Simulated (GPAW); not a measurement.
PrTe, space group Fm-3m (No. 225), a = 6.317 Å, b = 6.317 Å, c = 6.317 Å, α = 90.00°, β = 90.00°, γ = 90.00°

```
site  Wyckoff       x       y       z
  Pr       4a  0.0000  0.0000  0.0000
  Te       4b  0.5000  0.0000  0.0000
```

Source: an entry of the Crystallography Open Database, as set up for an electronic-structure calculation.

Question: Describe the coordination of Pr.

Answer: PrTe6: an essentially ideal octahedron (coordination number 6, S = 0.00; next best trigonal prism, S = 16.7). Bonds: 6 × Pr–Te 3.16 Å. The next neighbour, not counted, lies at 4.47 Å.

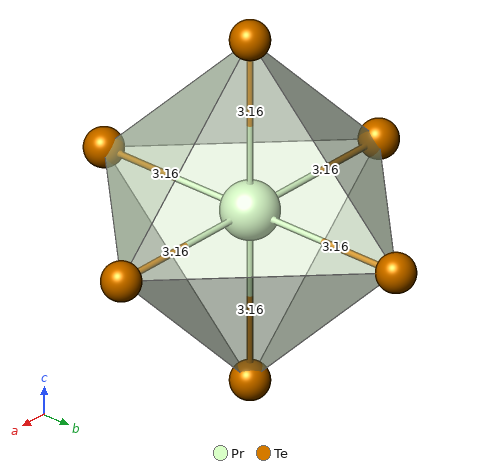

The polyhedron about Pr. Continuous shape measures are computed against ideal polyhedra (0 is ideal; above about 3 the distortion is strong).

Time and hardware: the PBE single point behind this (2 atoms in its input) took 83 s on one thread of Arm Neoverse V2. The host was shared with other jobs.
